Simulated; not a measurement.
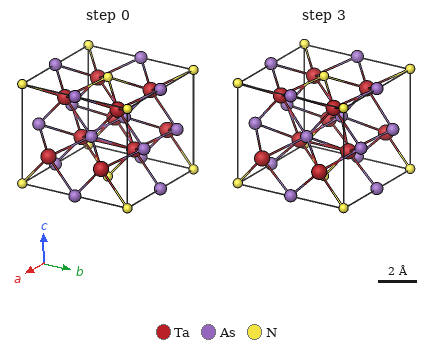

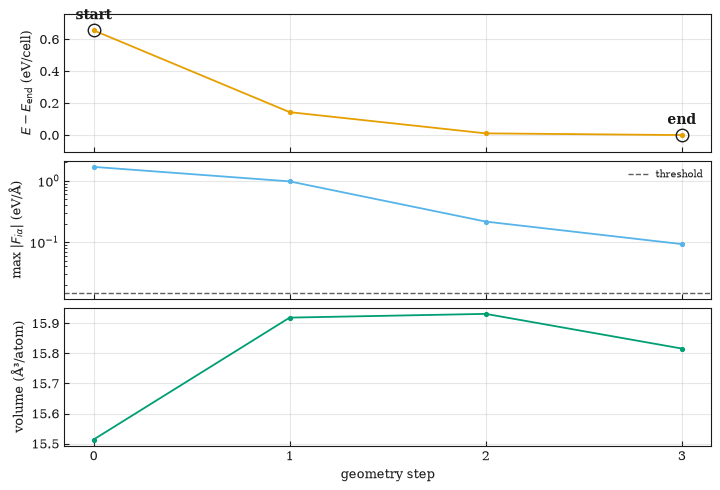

First and last geometry of a relaxation of crystalline Ta₄As₃N (set up in Cmm2), with the history of the run. The picture is a ball-and-stick view of the conventional cell (2 times the calculation's cell), seen from a free direction. Lengths and directions refer to the drawn axes.

Case: 3 of 4 N sites taken by As, cell and atoms relaxed.

Method: DFT r2SCAN, scalar-relativistic, plane waves, PAW. (plane-wave cutoff 500 eV; k-point mesh 8 × 8 × 8; occupations gaussian; smearing width 0.1 eV; no spin polarisation; cell and atoms relaxed; force threshold 0.015 eV/Å; at most 60 steps)

Did the run converge, and what did it change?

Answer. The run was cut off at its time limit before it had confirmed the relaxation, so the last structure need not be the relaxed one. The energy falls by 0.656 eV per cell of the calculation in 3 geometry steps. The largest force component goes from 1.7 to 0.093 eV/Å. The pressure goes from 6.29 to 0.45 GPa. The largest moves relative to the cell, 0.19 Å, are those of Ta atoms. By element the largest moves are Ta 0.19 Å, As 0.07 Å, N 0.03 Å. Cell: a 6.581 → 6.627 Å (+0.7 %), b 6.617 → 6.659 Å (+0.6 %), c 5.700 → 5.735 Å (+0.6 %). Volume +1.9 %. Some distances before and after: Ta–Ta 3.309 → 3.598 Å, Ta–Ta 3.309 → 3.060 Å, Ta–Ta 3.291 → 3.500 Å, N–Ta 2.519 → 2.324 Å. Bond angles that change, for instance: Ta–As–Ta 82.1° → 91.4°, Ta–As–Ta 82.1° → 73.5°, Ta–As–Ta 135.7° → 129.5°. The space group stays Cmm2 (No. 35). Cost: 10 min on 1 thread of AMD EPYC 7R43 64-Core Processor (Zen 3) (shared host), peak memory 1.2 GiB.
